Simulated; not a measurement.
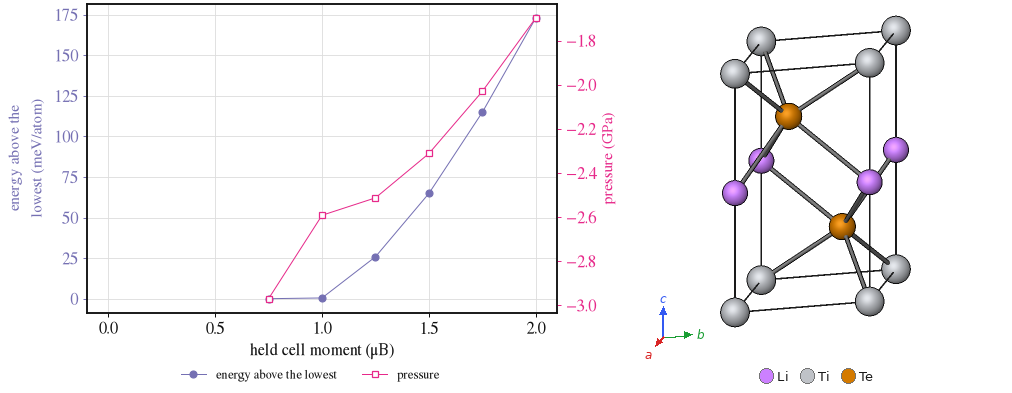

The picture above shows the energy above the lowest and pressure against held cell moment for LiTiTe₂, space group P-3m1 (No. 164). The conventional cell is drawn beside the plot.

Cell as given: a = 4.002 Å, b = 4.002 Å, c = 6.879 Å, α = 90.00°, β = 90.00°, γ = 120.00°; 4 atoms.

Computed with an electronic-structure code: fixed-spin-moment curve at fixed atoms: the total collinear moment of the cell is held, energies count from the lowest point of the curve, pressure is positive in compression; plane-wave DFT of a periodic cell. Level: PBEsol, collinear spin.

- cell charge: 0 e
- exact exchange fraction: 0
- potentials: PAW default
- wave cutoff: 420 eV
- k mesh: 12x12x6
- k shift: none
- occupation rule: Gaussian
- occupation width: 0.1 eV

The points at held cell moment 0.00 μB, 0.25 μB and 0.50 μB are left out of the plot. What values does the calculation give there?

```
held cell moment (μB)  energy above the lowest (meV/atom)  pressure (GPa)
                 0.00                                   7          -3.369
                 0.25                                   6          -3.328
                 0.50                                   3          -3.202
```

Keep in mind: one run started without moments.

Timing: 9 timed runs behind this (PBEsol single point; inputs of 4 atoms) took 15 to 32 s of wall time each (median 27 s), on one thread of Arm Neoverse V2. Launch command: `dft run input.yaml --threads 1 --pin off --max-ram 2560MiB --backend cpu --events-out ev --progress --plain --runs-dir out`. The hosts were shared, so the times are rough. The program was a development build.
